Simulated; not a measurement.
A periodic structure is given below.

```
Sr V O
1.0
     3.87526    0.00000    0.00000
     0.00000    3.87526    0.00000
     0.00000    0.00000    3.87526
Sr V O
1 1 3
Direct
  0.00000 0.00000 0.00000
  0.50000 0.50000 0.50000
  0.50000 0.00000 0.50000
  0.00000 0.50000 0.50000
  0.50000 0.50000 0.00000
```

Characterise the structure given above.

The stoichiometry is SrVO$_{3}$. Space group Pm-3m (No. 221), lattice primitive cubic. Among the common structure types it is cubic perovskite. With Z = 1, the cell contains 1 Sr, 1 V, 3 O. The polyhedra are VO6 octahedra; they share corners. Each Sr atom is coordinated by twelve O in a cuboctahedral arrangement at 2.74 Å. The V atoms are each bonded to six O in an octahedral arrangement at 1.94 Å. The neighbours of O are four Sr and two V in a distorted octahedral arrangement (2.74 Å to Sr, 1.94 Å to V). The bonds build a three-dimensional framework.

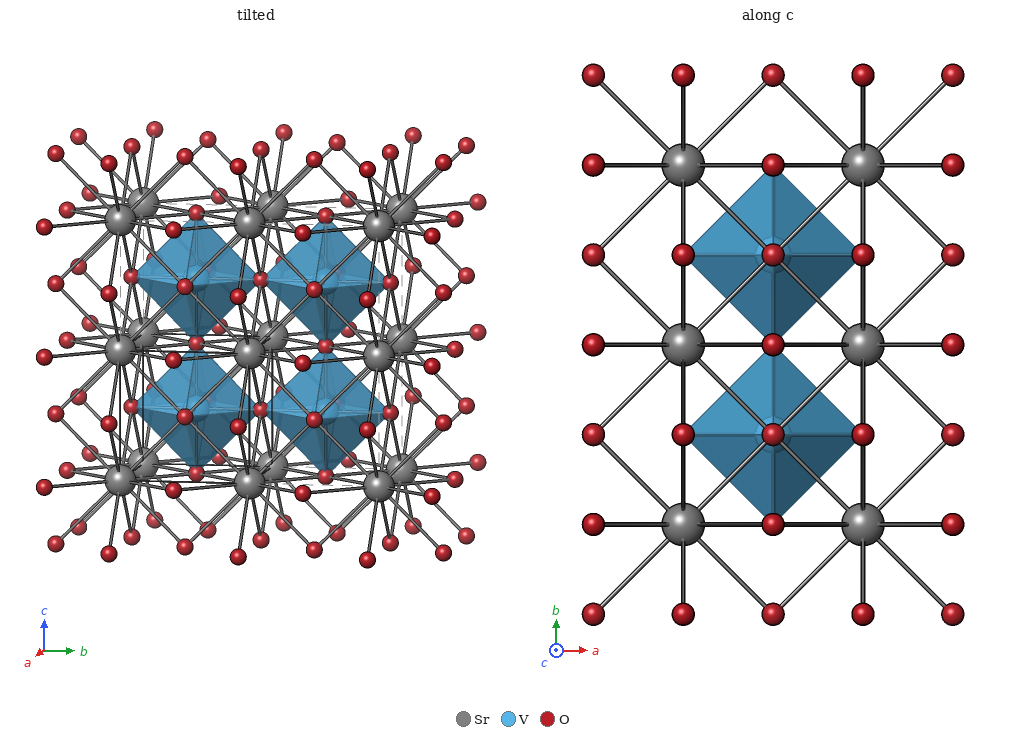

Shown here is a polyhedral view of the crystal, taken slightly off an axis and along the c axis. A block of 1×2×2 cells is shown, with one conventional unit cell in solid outline. Some atoms of the next cells are drawn as well.

The geometry is that of a structure as deposited in the Crystallography Open Database, scaled to 102.6 % of the listed volume, without relaxation. A calculation with the program used it as input.

At this level of theory the cell isn't at rest (stretched, at -5 GPa), so its distances can differ from those at equilibrium, the more so the softer the solid.

The run behind this (10 atoms in its input) needed 4.2 min of wall time on 2 threads (processor not recorded). The program was a development build.
